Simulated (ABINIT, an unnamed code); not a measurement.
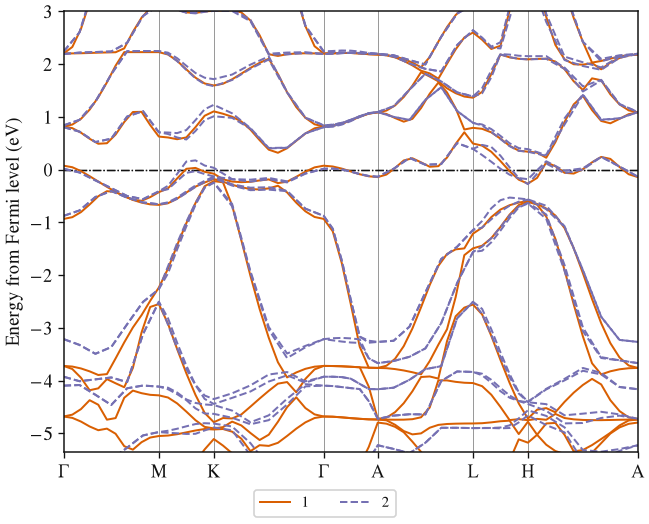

Band structures of TiAu, space group P-6m2, 2 atoms in the cell (a = 2.986 Å, c = 4.554 Å (hexagonal axes)), by two methods on the same cell. Each is counted from its own Fermi level.

> Which curve is which? The methods: PBEsol+SOC (unnamed-code LAPW), PBEsol (ABINIT).

1 is PBEsol (ABINIT); 2 is PBEsol+SOC (unnamed-code LAPW). PBEsol (ABINIT) gives a metal and PBEsol+SOC (unnamed-code LAPW) gives a metal. Spin-orbit coupling splits levels that are degenerate without it.

Settings. PBEsol (ABINIT): PseudoDojo NC SR PBEsol v0.4.1 standard, no spin polarisation, no spin-orbit coupling, 10×10×6 k mesh, 1143 eV cutoff, Fermi-Dirac smearing of 0.05 eV (ABINIT 10.8.3 (patched build)). PBEsol+SOC (unnamed-code LAPW): all-electron LAPW, relativistic spinors, spin-orbit coupling, no magnetisation, 8×8×4 k mesh, Fermi-Dirac smearing of 0.05 eV (unnamed code).

Bands are joined in order of energy. The two runs differ in program as well. The cell is at −7 GPa in PBEsol (ABINIT) and −8 GPa in PBEsol+SOC (unnamed-code LAPW). Most measured crystals of this composition in the Crystallography Open Database have another space group (No. 51).

Wall time with 2 atoms in the input: PBEsol band structure with spin-orbit coupling in the unnamed code, 2.7 min on one thread of Arm Neoverse V2. The hosts were shared, so the times are rough. The unnamed code was a development build.
